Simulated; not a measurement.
System: Ti₃Nb, space group Pm-3m (No. 221).

The given structure:
```cif
data_structure
_symmetry_space_group_name_H-M 'P 1'
_symmetry_Int_Tables_number 1
_cell_length_a 4.1334
_cell_length_b 4.1334
_cell_length_c 4.1334
_cell_angle_alpha 90.000
_cell_angle_beta 90.000
_cell_angle_gamma 90.000
_cell_volume 70.62
loop_
_atom_site_label
_atom_site_type_symbol
_atom_site_fract_x
_atom_site_fract_y
_atom_site_fract_z
_atom_site_occupancy
Nb1 Nb 0.00000 0.00000 0.00000 1
Ti1 Ti 0.50000 0.50000 0.00000 1
Ti2 Ti 0.50000 0.00000 0.50000 1
Ti3 Ti 0.00000 0.50000 0.50000 1
```

Method: plane-wave DFT, no spin polarisation; energies at scaled volumes of the given cell, shape and fractions fixed, counted from the fit's minimum, third-order Birch-Murnaghan fit. Level: r2SCAN.

- k mesh: 7×7×7
- occupations: Fermi–Dirac
- smearing width: 0.05 eV
- potentials: built-in PAW
- wave cutoff: 500 eV
- density cutoff: 2000 eV

Describe the result: the energy and pressure against volume. The volume takes the values 16.60, 16.95, 17.30, 17.66, 18.01, 18.36, 18.71 Å³/atom.

A third-order Birch–Murnaghan fit gives V0 = 17.57 Å³/atom, B0 = 125 GPa and B′ = 3.1. The energy is 22.72 meV/atom at volume 16.60 Å³/atom and 26.62 meV/atom at 18.71 Å³/atom; the lowest computed point is at volume 17.66 Å³/atom (0.16 meV/atom). The pressure falls from 7.77 GPa at volume 16.60 Å³/atom to −7.14 GPa at 18.71 Å³/atom, and changes sign near 17.57 Å³/atom.

```csv
volume (Å³/atom),energy (meV/atom),pressure (GPa)
16.60,22.72,7.77
16.95,8.98,4.75
17.30,1.63,1.97
17.66,0.16,-0.60
18.01,4.11,-2.96
18.36,13.06,-5.14
18.71,26.62,-7.14
```

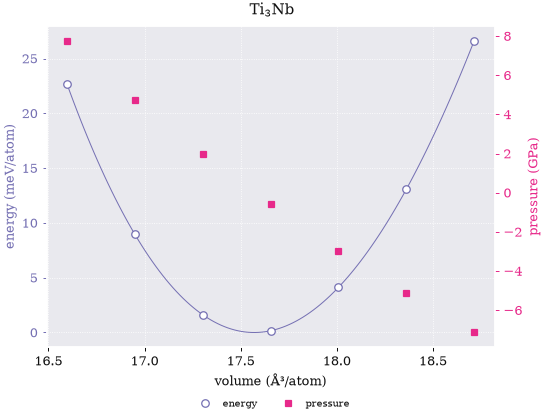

Cost: a run of the r2SCAN equation of state behind this (4 atoms in its input) took 25 s (wall time) on 2 threads of Intel Xeon Platinum 8375C (Ice Lake). The host was shared, and the program was a development build.
